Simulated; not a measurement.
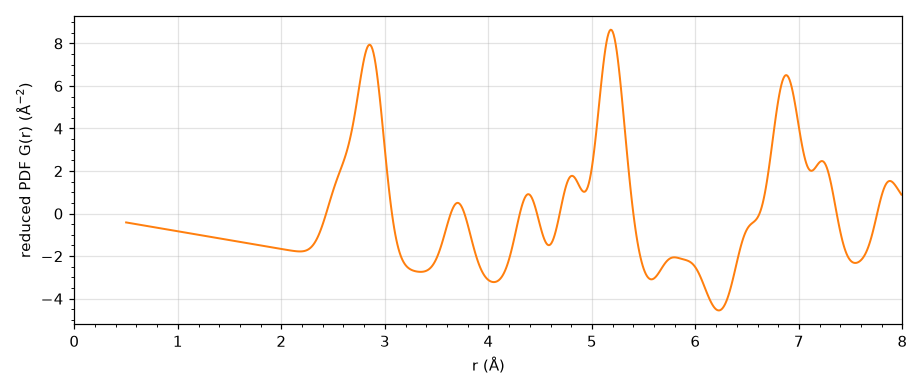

Computed X-ray G(r), with each pair weighted by the product of the atomic numbers (X-ray weights at Q = 0) and a uniform peak width σ = 0.12 Å.

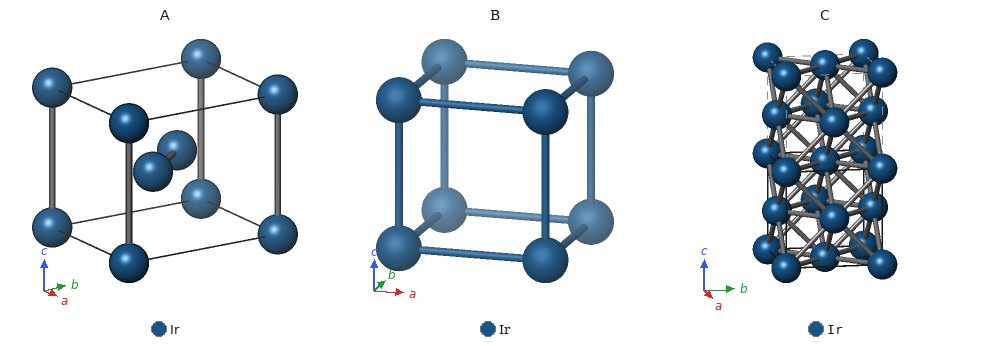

Candidate polymorphs:

A. Ir, a = 4.392 Å, b = 4.392 Å, c = 2.713 Å, α = 90.00°, β = 90.00°, γ = 120.00°, P6/mmm

B. Ir, a = 2.572 Å, b = 2.572 Å, c = 2.572 Å, α = 90.00°, β = 90.00°, γ = 90.00°, Pm-3m

C. Ir, a = 3.831 Å, b = 3.831 Å, c = 3.831 Å, α = 90.00°, β = 90.00°, γ = 90.00°, Fm-3m

Origins: A, coordinates from a relaxation with DFT, revPBE, plane waves (420 eV) with PAW, scalar-relativistic; the starting structure was generated, so it need not be a known form of this composition; B, the input geometry of an electronic-structure calculation (not necessarily at equilibrium); the starting structure was generated, so it need not be a known form of this composition; C, coordinates from a relaxation with the program, DFT, PBEsol, plane waves (420 eV) with PAW, scalar-relativistic.

Which candidate gives this PDF?

Answer. Candidate A, Ir, P6/mmm (first clear peaks at 2.85 Å (Ir–Ir) and 3.71 Å (Ir–Ir)). The others: C would give first clear peaks at 2.70 Å (Ir–Ir) and 3.83 Å (Ir–Ir); B would give first clear peaks at 2.56 Å (Ir–Ir) and 3.64 Å (Ir–Ir).

Run times: 3 timed runs behind this needed 4.8 to 24 s of wall time each, on 2 to 4 threads of Arm Neoverse V1 (where recorded). For example: PBEsol relaxation, 4.8 s on 4 threads; revPBE relaxation (3 atoms), 24 s on 2 threads. Each time covers all that its run computed. Some hosts were shared, and the program was a development build.
